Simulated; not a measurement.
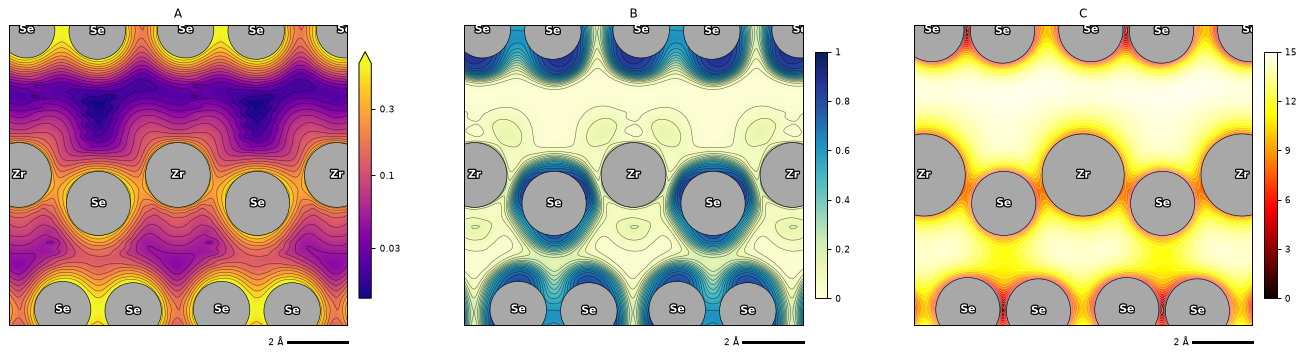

ZrSe3: 3 fields on the (010) plane of the conventional cell, with unlabelled colour scales. Grey discs cover the atomic cores.

Space group P2₁/m.

Theory: DFT PBEsol, scalar-relativistic, plane waves, PAW.

The panels show electron localisation function, electrostatic potential energy of an electron and valence pseudo-density in some order. Assign them.

Panel A: valence pseudo-density. Panel B: electron localisation function. Panel C: electrostatic potential energy of an electron (low next to the atoms, rising into the space between them). From the grid: Se–Se (2.38 Å): ρ is about 0.6 e/Å³ halfway; the ELF peaks at about 0.60 between the atoms. Zr–Se (2.84 Å): the density is about 0.3 e/Å³ at the midpoint; the ELF is about 0.45 at the midpoint.

Run time: a run of the PBEsol cell relaxation behind this (8 atoms in its input) took 4.2 min of wall time on 4 threads of AMD EPYC (Zen 3), with a peak memory of 1.4 GiB. The host was shared, so the time is rough. The program was a development build.
